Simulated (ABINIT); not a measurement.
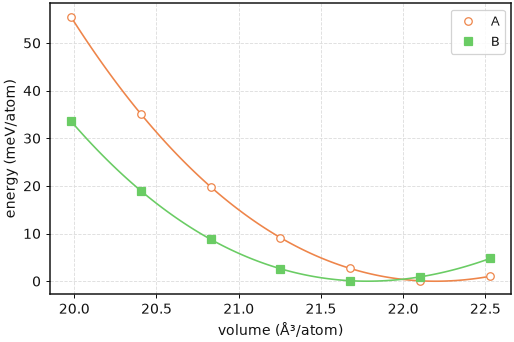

The figure compares two calculations of the energy against volume, each curve from its own zero. The first is for BeTe, space group F-43m (No. 216).

The cell holds 2 atoms.

Computed with ABINIT 10.8.3: plane-wave DFT, no spin polarisation; energies at scaled volumes of the given cell, shape and fractions fixed, counted from the fit's minimum, third-order Birch-Murnaghan fit. Level: PBE with D3(BJ).

```json
{"setting": "k mesh", "value": "8×8×8"}
{"setting": "occupations", "value": "Fermi–Dirac"}
{"setting": "smearing width", "value": "0.05 eV"}
{"setting": "potentials", "value": "JTH PAW PBE v2.0"}
{"setting": "wave cutoff", "value": "517 eV"}
{"setting": "program settings", "value": "ecut fine grid 1034.03 eV"}
```

In the second, the level changes from PBE with D3(BJ) to PBE with D2.

**Which of A and B is the second calculation, and what did the change do?**

A. The equilibrium volume rises from 21.78 to 22.20 Å³/atom (+1.9 %) and the bulk modulus rises from 63.0 to 68.4 GPa (+8.6 %).

For both, limits of the calculation: pressures at fixed basis lie under the slope of the energies.

V0 and the bulk modulus come from third-order Birch–Murnaghan fits.

Wall times with 2 atoms in the input: PBE+D2 equation of state, 55 s; PBE+D3(BJ) equation of state, 56 s. They ran on one thread of Arm Neoverse V1. Launch command: `abinit run.abi > log 2>&1`. The times give a sense of scale, and aren't a controlled comparison. The hosts were shared, so the times are rough.
